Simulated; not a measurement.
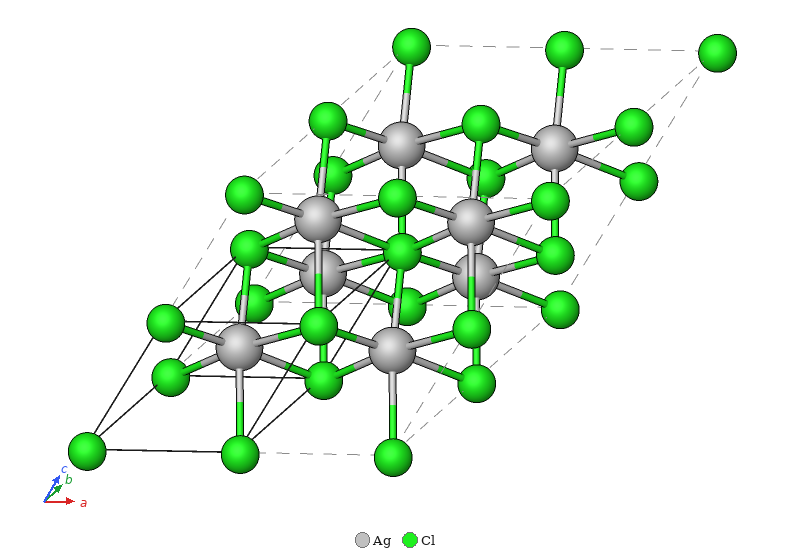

The crystal in a ball-and-stick representation, seen from a general direction. The simulation cell (solid box) is repeated to 2×2×2 cells.

Full input:
```yaml
crystal:
  lattice:
    - [-0.0039101415, 2.757786749, 2.674592249]
    - [2.682634384, 0.0712422235, 2.599439884]
    - [2.7538766075, 2.7538766075, 0.0]
  atoms:
    - { symbol: Ag, position: [0.4697272324, 0.5173208821, 0.5064759428] }
    - { symbol: Cl, position: [0.0302727676, -0.0173208821, -0.0064759428] }
basis:
  ecutwfc: 420
kpoints:
  mp_grid: { grid: [8, 8, 8] }
hamiltonian:
  xc: pbe
scf:
  occupations: { method: gaussian, width: 0.02 }
output:
  forces: true
  stress: true
  eigenvalues: true
```
Run as:
```sh
dft run input.yaml --threads 1 --pin off --max-ram 1331MiB --backend cpu --events-out ev --progress --plain --runs-dir out
```

Theory: DFT PBE, scalar-relativistic, plane waves, PAW. Numerical settings: E_cut = 420 eV, an 8×8×8 sampling of the Brillouin zone, Gaussian smearing of 0.02 eV, no spin polarisation.

> Does it come out as a metal, or with a gap?

A semiconductor at this level, with a gap of 0.85 eV on the k-mesh (the true edges may lie between mesh points, so the gap can be somewhat smaller).

> How far is the cell from zero pressure?

The computed pressure is 8.1 GPa (compressed: it would expand). The stress isn't hydrostatic: its largest component is 8.9 GPa in size.

The structure was taken from a structure as deposited in the Crystallography Open Database. The cell was then strained or its atoms displaced on purpose. The program was used for an electronic-structure calculation on it.

At this level of theory the cell isn't at rest (compressed, at 8 GPa), so its distances can differ from those at equilibrium, the more so the softer the solid.

Timing: the PBE single point behind this (2 atoms in its input) took 7.9 s of wall time on one thread (processor not recorded). The program was a development build.
